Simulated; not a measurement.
# MoN2 (P4/mbm): reference runs

Reference runs on MoN2: the cell as given and a disturbed copy.

Everything below comes from runs of the program. Logs are shortened: lines on timing, memory, paths and dates and some standing lists are left out, and cuts for length are marked.

### Step 1. Starting point

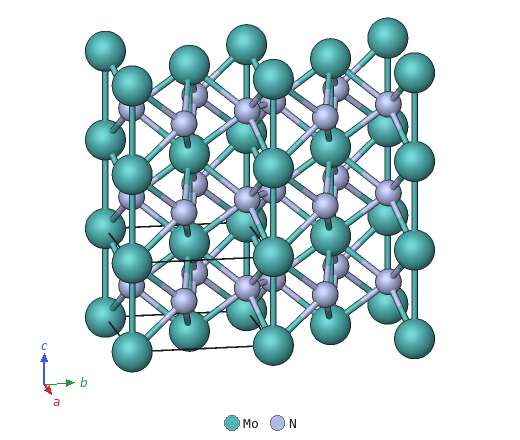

The structure, seen slightly off an axis (molybdenum teal, nitrogen light blue).

Measurements of this composition are mostly on another form, of space group No. 160.

### Step 2. Single point, PBE

input.yaml reads:

```yaml
crystal:
  lattice:
    - [4.348053, 0.0, 0.0]
    - [0.0, 4.348053, 0.0]
    - [0.0, 0.0, 2.76746]
  atoms:
    - { symbol: Mo, position: [0.0, 0.0, 0.0] }
    - { symbol: Mo, position: [0.5, 0.5, 0.0] }
    - { symbol: "N", position: [0.611647, 0.888353, 0.5] }
    - { symbol: "N", position: [0.388353, 0.111647, 0.5] }
    - { symbol: "N", position: [0.111647, 0.611647, 0.5] }
    - { symbol: "N", position: [0.888353, 0.388353, 0.5] }
hamiltonian:
  xc: pbe
  pseudopotentials: { kind: paw }
kpoints:
  mp_grid: { grid: [6, 6, 10] }
scf:
  occupations: { method: fermi_dirac, width: 0.05 }
output:
  forces: true
  stress: true
  eigenvalues: true
```

Potentials or basis: built-in PAW.

Command:

```console
$ dft run input.yaml --threads 2 --pin off --max-ram 5120MiB --backend cpu --events-out ev --progress --plain --runs-dir out
```

Output:

```text
Warning: RAYON_NUM_THREADS=2 ignored (pool sized by the plan → 2); use --threads N
Engine: dft, x86_64-unknown-linux-gnu
Pseudopotentials: kind: paw
Pseudopotential: Mo, paw, valence charge 14, recommended cutoff 420 eV (normal), Mo.paw
Pseudopotential: N, paw, valence charge 5, recommended cutoff 420 eV (normal), N.paw
Functional definition: PBE
  parameter kappa = 0.804
  parameter beta = 0.06672455060314922
  exchange = pbe_x(kappa = kappa, mu = beta*pi^2/3)
  correlation = pbe_c(beta = beta)
Crystal: 6 atoms, lattice volume = 52.320 Å³
Basis set: ecut = 420 eV, 1049 PW (Γ), exchange–correlation on 60×60×40 points (8 copies of the dense FFT grid, shifted against one another)
Bands: 30, of which v1, the nominal top of the filled ones, is band 24 counted from 1 (23 counted from 0)
Symmetry: 16 space group operations
Space group: P4/mbm (ITA 127), of the structure as read, at distance tolerance 3.7e-5 Å
k-points: 60 of 360
Non-local potential: Mo, projectors of the file, l = 0: 3, l = 1: 2, l = 2: 2, l = 3: 1
Non-local potential: N, projectors of the file, l = 0: 2, l = 1: 2, l = 2: 1
PAW form: soft (Blöchl's): semilocal exchange-correlation on the pseudo side does not see the compensation charge
PAW one-centre angular grid: Mo, 590 points (default); XC on 64 Gauss nodes
PAW one-centre angular grid: N, 110 points (default); XC on 64 Gauss nodes
Initial density: superposition of atomic densities (neutral atoms: chi_scale 0, normalization atom), corrected by the library's trained network
Initial wavefunctions: pseudopotential atomic-orbital guess
Functional: x = pbe(κ = 0.804, μ = 0.2195149727645171), c = pbe(β = 0.06672455060314922)
SCF iter   1: F=—  HF=-11447.410144 eV  |F-HF|=—  |Δ(HF+E_count)|=         —  Δρ=1.81e-2  dr2=1.99e-1  ethr=1.77e-3  ⟨swp⟩=5.7  Hψ=7594  notcnv=0
preconditioner: auto → Kerker (q_TF=auto, 2.689 Å⁻¹)  [metal: Δε(μ)=0.011 eV  Ē_g=10.029 eV  σ=0.050 eV  W_gap=0.06  n_scr=10 (ndim 8)  ℏωp=29.0 eV  f_vac=0.000  D(μ)=2.43/eV (n_scr^D=22)]
SCF iter   2: F=—  HF=-11447.384106 eV  |F-HF|=—  |Δ(HF+E_count)|=   2.60e-2  Δρ=8.59e-3  dr2=4.26e-2  ethr=4.15e-4  ⟨swp⟩=2.0  Hψ=2482  notcnv=0  defer=43
SCF iter   3: F=—  HF=-11447.377603 eV  |F-HF|=—  |Δ(HF+E_count)|=   6.50e-3  Δρ=1.78e-3  dr2=7.67e-4  ethr=8.87e-5  ⟨swp⟩=2.0  Hψ=2513  notcnv=0  defer=43
SCF iter   4: F=—  HF=-11447.377478 eV  |F-HF|=—  |Δ(HF+E_count)|=   1.25e-4  Δρ=2.71e-4  dr2=4.39e-5  ethr=1.60e-6  ⟨swp⟩=2.3  Hψ=2401  notcnv=0  defer=43
SCF iter   5: F=—  HF=-11447.377599 eV  |F-HF|=—  |Δ(HF+E_count)|=   1.21e-4  Δρ=7.53e-5  dr2=2.89e-6  ethr=9.15e-8  ⟨swp⟩=2.0  Hψ=2592  notcnv=0  defer=43
SCF iter   6: F=—  HF=-11447.377599 eV  |F-HF|=—  |Δ(HF+E_count)|=   9.27e-9  Δρ=1.40e-5  dr2=1.28e-7  ethr=6.02e-9  ⟨swp⟩=2.5  Hψ=2511  notcnv=0  defer=43
SCF iter   7: F=-11447.377599 eV  HF=-11447.377599 eV  |F-HF|=6.84e-10  |Δ(HF+E_count)|=   3.86e-9  Δρ=2.86e-6  dr2=4.59e-9  ethr=2.08e-10  ⟨swp⟩=6.2  Hψ=6332  notcnv=0
SCF 1 converged in 7 iterations: F = -11447.377599 eV  dr2 = 4.59e-9
SCF converged after 7 iterations
Free energy (F): -11447.377599 eV
Harris-Foulkes:  -11447.377599 eV  (|F-HF|=6.84e-10)
Internal energy: -11447.357831 eV  (E = F + TS)
E sigma→0 (E₀):  -11447.367715 eV
Entropy (-TS):   -0.019768 eV (-3.295 meV/atom)
Fermi energy:    18.819111 eV
--- Per-component energies (eV) ---
  E_band       = -24.728219
  E_kinetic    = 1406.378622
  E_local      = -2033.602602  (includes V_loc(G=0)·N_el)
  E_nonlocal   = 466.443488
  E_hartree    = 630.606351
  E_xc         = -607.143520
  E_vxc        = -763.724762  (∫ρ·V_xc dr)
  E_paw        = -6909.520012  (= ΣΔE_a)
  E_vpaw       = -361.435208  (= ΣTr[D̂ρ^β])
  E_aug_tail   = 0.000386  (compensation charges beyond the density's cutoff)
  E_ewald      = -4400.520544
  E_smearing   = -0.019768  (= −TS)
  E_closure    = 0.000000  (closes the sum)
  Σ components = -11447.377599   (vs F -11447.377599, Δ=0.00e0)
--- Forces (eV/Å), atoms counted from 1 ---
  atom   1  Mo     0.00000000    -0.00000000     0.00000000
  atom   2  Mo    -0.00000000     0.00000000     0.00000000
  atom   3  N      0.05042058    -0.05042058     0.00000000
  atom   4  N     -0.05042058     0.05042058     0.00000000
  atom   5  N      0.05042058     0.05042058     0.00000000
  atom   6  N     -0.05042058    -0.05042058     0.00000000
  max |Σ_I F_I| component: 1.39e-17 eV/Å
--- Stress (GPa, compression-positive) ---
       -3.395395       0.000000       0.000000
        0.000000      -3.395395       0.000000
        0.000000       0.000000      -4.696667
  P = ⅓ Tr σ = -3.8292 GPa (-38.292 kbar)
--- Band table (eV; the first three rows and the last of 60) ---
  k-point 0: bands = ["-43.2440", "-43.1852", "-17.4160", "-17.4160", "-17.0853", "-17.0853", "-17.0556", "-16.9897", "-2.5481", "-1.2274", "6.6356", "6.6356", "10.3681", "10.5924", "11.9960", "12.7833", "12.7833", "14.0326", "14.9085", "14.9101", "15.8267", "15.8267", "16.5576", "17.0179", "19.4007", "19.4007", "19.8142", "20.5085", "20.9120", "24.3414"]
  k-point 1: bands = ["-43.2341", "-43.1757", "-17.4013", "-17.4013", "-17.1528", "-17.0770", "-17.0746", "-17.0746", "-2.4381", "-1.1557", "6.5249", "6.5249", "10.4652", "10.7386", "12.3487", "12.5626", "12.5626", "13.0293", "14.1406", "15.8604", "15.8947", "15.8947", "16.6942", "17.3810", "19.6366", "19.6366", "19.9287", "20.5374", "21.0235", "24.0540"]
  k-point 2: bands = ["-43.2082", "-43.1508", "-17.4011", "-17.3627", "-17.3627", "-17.3012", "-17.0465", "-17.0465", "-2.1433", "-0.9591", "6.2394", "6.2394", "10.6834", "10.8993", "11.8953", "12.0448", "12.0448", "12.8994", "13.3077", "16.0845", "16.0845", "17.0984", "17.2120", "17.4619", "20.2388", "20.2388", "20.2638", "20.6134", "21.4218", "23.2722"]
  k-point 59: bands = ["-43.1119", "-43.1119", "-17.9298", "-17.9298", "-17.3073", "-17.3073", "-16.9411", "-16.9411", "-1.2771", "-1.2771", "6.9283", "6.9283", "10.9157", "10.9157", "11.2595", "11.2595", "13.2030", "13.2030", "13.4927", "13.4927", "13.7228", "13.7228", "17.4831", "17.4831", "21.1927", "21.1927", "22.0769", "22.0769", "22.8717", "22.8717"]
```

Run time: 14 s. Hardware: 2 threads of Intel Xeon at 2.50GHz (Skylake/Cascade Lake), shared host; peak memory 0.38 GiB.

Results:

* Free energy: -11447.3776 eV
* Pressure: -3.8 GPa
* Largest force: 0.071 eV/Å
* Band gap on the k mesh: none (metal or under the smearing width)

Forces on the atoms (eV/Å):
```
Mo   0.000  0.000  0.000
Mo   0.000  0.000  0.000
N    0.050 -0.050  0.000
N   -0.050  0.050  0.000
N    0.050  0.050  0.000
N   -0.050 -0.050  0.000
```

Levels at points of the mesh, in eV from the Fermi level:
| k point | band 21 | band 22 | band 23 | band 24 | band 25 | band 26 | band 27 | band 28 |
| --- | --- | --- | --- | --- | --- | --- | --- | --- |
| (0.00, 0.00, 0.00) | -2.99 | -2.99 | -2.26 | -1.80 | 0.58 | 0.58 | 1.00 | 1.69 |
| (0.00, 0.00, -0.50) | -2.01 | -2.01 | 0.72 | 1.08 | 2.05 | 2.13 | 2.29 | 2.29 |
| (0.00, -0.50, 0.00) | -1.99 | -1.99 | -1.17 | -1.17 | -0.41 | -0.41 | 2.12 | 2.12 |
| (0.00, -0.50, -0.50) | -2.51 | -2.51 | -1.04 | -1.04 | 2.41 | 2.41 | 2.94 | 2.94 |
| (-0.50, -0.50, 0.00) | -0.82 | -0.82 | 0.50 | 0.50 | 0.52 | 0.52 | 0.97 | 0.97 |
| (-0.50, -0.50, -0.50) | -5.10 | -5.10 | -1.34 | -1.34 | 2.37 | 2.37 | 3.26 | 3.26 |

Caveat: the pressure holds a Pulay correction of +0.7 GPa for the finite cutoff.

### Step 3. Single point, PBE (atoms moved at random, drawn with an rms of 0.05 Å)

input.yaml reads:

```yaml
crystal:
  lattice:
    - [4.348053, 0.0, 0.0]
    - [0.0, 4.348053, 0.0]
    - [0.0, 0.0, 2.76746]
  atoms:
    - { symbol: Mo, position: [0.005457, 0.014411, -0.010548] }
    - { symbol: Mo, position: [0.503817, 0.503259, -0.001991] }
    - { symbol: "N", position: [0.615779, 0.885711, 0.495283] }
    - { symbol: "N", position: [0.383486, 0.115904, 0.497628] }
    - { symbol: "N", position: [0.106955, 0.613024, 0.508594] }
    - { symbol: "N", position: [0.877868, 0.3894, 0.487929] }
hamiltonian:
  xc: pbe
  pseudopotentials: { kind: paw }
kpoints:
  mp_grid: { grid: [6, 6, 10] }
scf:
  occupations: { method: fermi_dirac, width: 0.05 }
output:
  forces: true
  stress: true
  eigenvalues: true
```

Potentials or basis: built-in PAW.

Command:

```console
$ dft run input.yaml --threads 2 --pin off --max-ram 5120MiB --backend cpu --events-out ev --progress --plain --runs-dir out
```

Output:

```text
Warning: RAYON_NUM_THREADS=2 ignored (pool sized by the plan → 2); use --threads N
[... 9 set-up lines as earlier in the session ...]
Crystal: 6 atoms, lattice volume = 52.320 Å³
Basis set: ecut = 420 eV, 1049 PW (Γ), exchange–correlation on 60×60×40 points (8 copies of the dense FFT grid, shifted against one another)
Bands: 30, of which v1, the nominal top of the filled ones, is band 24 counted from 1 (23 counted from 0)
Symmetry: 1 space group operations
Space group: P1 (ITA 1), of the structure as read, at distance tolerance 3.7e-5 Å
k-points: 184 of 360 (time reversal used)
[... 1 set-up line as earlier in the session ...]
[... 22 lines left out ...]
Entropy (-TS):   -0.020726 eV (-3.454 meV/atom)
Fermi energy:    18.792606 eV
--- Per-component energies (eV) ---
  E_band       = -23.907407
  E_kinetic    = 1404.998588
  E_local      = -2030.843549  (includes V_loc(G=0)·N_el)
  E_nonlocal   = 466.126877
  E_hartree    = 630.248617
  E_xc         = -607.118787
  E_vxc        = -763.693805  (∫ρ·V_xc dr)
  E_paw        = -6909.143428  (= ΣΔE_a)
  E_vpaw       = -360.992063  (= ΣTr[D̂ρ^β])
  E_aug_tail   = 0.000389  (compensation charges beyond the density's cutoff)
  E_ewald      = -4401.507260
  E_smearing   = -0.020726  (= −TS)
  E_closure    = -0.000000  (closes the sum)
  Σ components = -11447.259280   (vs F -11447.259280, Δ=0.00e0)
--- Forces (eV/Å), atoms counted from 1 ---
  atom   1  Mo    -0.45478913    -1.14797977     0.07057059
  atom   2  Mo    -0.99661572    -0.05433689    -0.04546582
  atom   3  N     -0.84294495     0.81995655     0.06022870
  atom   4  N      0.80973387    -0.64134776    -0.09383151
  atom   5  N      0.32071342     0.36012220    -0.48822639
  atom   6  N      1.16390796     0.66362204     0.49672362
  max |Σ_I F_I| component: 3.64e-5 eV/Å
--- Stress (GPa, compression-positive) ---
       -4.987206       0.250304      -0.190154
        0.250304      -4.514212      -0.337904
       -0.190154      -0.337905      -4.279972
  P = ⅓ Tr σ = -4.5938 GPa (-45.938 kbar)
--- Band table (eV; the first three rows and the last of 184) ---
  k-point 0: bands = ["-43.2911", "-43.2313", "-17.4655", "-17.4610", "-17.1307", "-17.1281", "-17.1060", "-17.0394", "-2.2756", "-0.7860", "6.4662", "6.5638", "10.3526", "10.8153", "11.8124", "12.8779", "13.0146", "14.1669", "14.8902", "15.0422", "15.6584", "15.9151", "16.4856", "17.1667", "19.3283", "19.3690", "19.7903", "20.4553", "20.8797", "24.2480"]
  k-point 1: bands = ["-43.2812", "-43.2218", "-17.4506", "-17.4463", "-17.2043", "-17.1273", "-17.1191", "-17.1170", "-2.1614", "-0.7105", "6.3541", "6.4543", "10.4540", "10.9725", "12.1300", "12.6640", "12.7656", "13.1593", "14.2793", "15.6766", "15.7244", "16.0845", "16.6228", "17.5549", "19.5699", "19.6383", "19.9158", "20.4866", "21.0078", "23.9666"]
  k-point 2: bands = ["-43.2552", "-43.1968", "-17.4543", "-17.4118", "-17.4068", "-17.3517", "-17.0910", "-17.0888", "-1.8552", "-0.5027", "6.0648", "6.1713", "10.6930", "11.1540", "11.9360", "12.0757", "12.2264", "13.0159", "13.1727", "15.9002", "15.9478", "17.0283", "17.2811", "17.6063", "20.1240", "20.3065", "20.3276", "20.5807", "21.4559", "23.2029"]
  k-point 183: bands = ["-43.1622", "-43.1544", "-17.9848", "-17.9835", "-17.3571", "-17.3481", "-16.9879", "-16.9798", "-1.0907", "-0.7386", "6.7536", "6.8578", "10.9704", "11.1586", "11.3094", "11.5253", "13.0502", "13.1608", "13.2639", "13.5526", "13.7552", "13.9753", "17.4593", "17.4921", "21.1503", "21.1584", "22.0858", "22.1153", "22.7650", "22.8137"]
```

Run time: 38 s. Hardware: 2 threads of Intel Xeon at 2.50GHz (Skylake/Cascade Lake), shared host; peak memory 0.55 GiB.

Results:

```
Free energy            : -11447.2593 eV
Pressure               : -4.6 GPa
Largest force          : 1.429 eV/Å
Band gap on the k mesh : none (metal or under the smearing width)
```

Forces on the atoms (eV/Å):
```
Mo  -0.455 -1.148  0.071
Mo  -0.997 -0.054 -0.045
N   -0.843  0.820  0.060
N    0.810 -0.641 -0.094
N    0.321  0.360 -0.488
N    1.164  0.664  0.497
```

Stress tensor (GPa, compression positive):
```
-4.99  0.25 -0.19
 0.25 -4.51 -0.34
-0.19 -0.34 -4.28
```

Caveat: the pressure holds a Pulay correction of +0.7 GPa for the finite cutoff.
